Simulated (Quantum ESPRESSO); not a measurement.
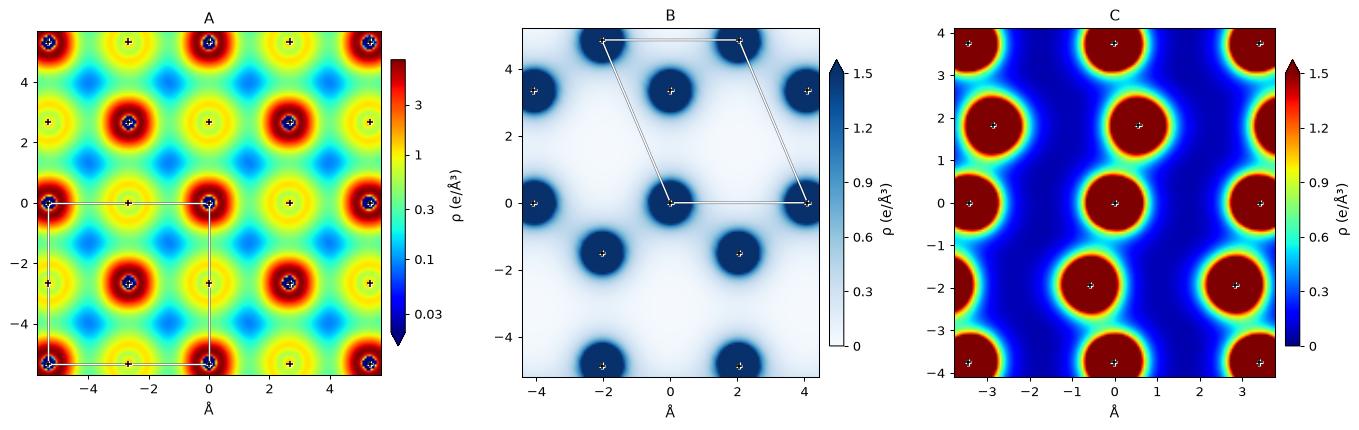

The valence charge density (pseudo) of 3 systems, each on a plane through atoms (crosses mark nuclei in the plane).

Method: Quantum ESPRESSO 7.5, Kohn-Sham DFT of a periodic cell, PBE, SSSP 1.3 efficiency PBE.

System 1: CuO, the (101) plane of the conventional cell. Space group Cc; not relaxed (largest force 0.8 eV/Å); computed pressure about 5 GPa in this cell.

```yaml
crystal:
  lattice:
    - [4.68930, 0.00000, 0.00000]
    - [0.00000, 3.42680, 0.00000]
    - [-0.86055, 0.00000, 5.05944]
  atoms:
    - { symbol: Cu, position: [0.25000, 0.75320, 0.50000] }
    - { symbol: Cu, position: [0.75000, 0.25320, 0.50000] }
    - { symbol: Cu, position: [0.25000, 0.24680, 0.00000] }
    - { symbol: Cu, position: [0.75000, 0.74680, 0.00000] }
    - { symbol: O, position: [0.48850, 0.08290, 0.75370] }
    - { symbol: O, position: [0.98850, 0.58290, 0.75370] }
    - { symbol: O, position: [0.48850, 0.91710, 0.25370] }
    - { symbol: O, position: [0.98850, 0.41710, 0.25370] }
```

System 2: Ge, the (101̄) plane of the conventional cell. Space group P-3m1; a generated structure, not necessarily the stable one.

```
Ge
1.0
     4.09041    0.00000    0.00000
    -2.04520    3.54240    0.00000
     0.00000    0.00000    3.32658
Ge
2
Cartesian
  2.0452 1.1808 0.4686
  0.0000 2.3616 2.8580
```

System 3: PtS, the (010) plane of the conventional cell. Space group Fm-3m; a generated structure, not necessarily the stable one; built by placing these elements on a known structure type; computed pressure about −16 GPa in this cell.

Which map belongs to which system?

Answer. Panel A is system 3, PtS: the plane holds Pt and S. Pt–S (2.67 Å): the density is about 0.38 e/Å³ at the midpoint. Panel B is system 2, Ge: the plane holds Ge. Ge–Ge (2.54 Å): the density is about 0.42 e/Å³ at the midpoint. Panel C is system 1, CuO: the plane holds Cu and O. Cu–O (1.91 Å): the density is about 0.68 e/Å³ at the midpoint.

Run times: 3 timed runs behind this (PBE single point; inputs of 2 to 4 atoms) took 30 s to 2.7 min of wall time each, on 1 to 2 threads or MPI ranks of AMD EPYC (Zen 3) or Arm Neoverse V1. The hosts were shared with other jobs.
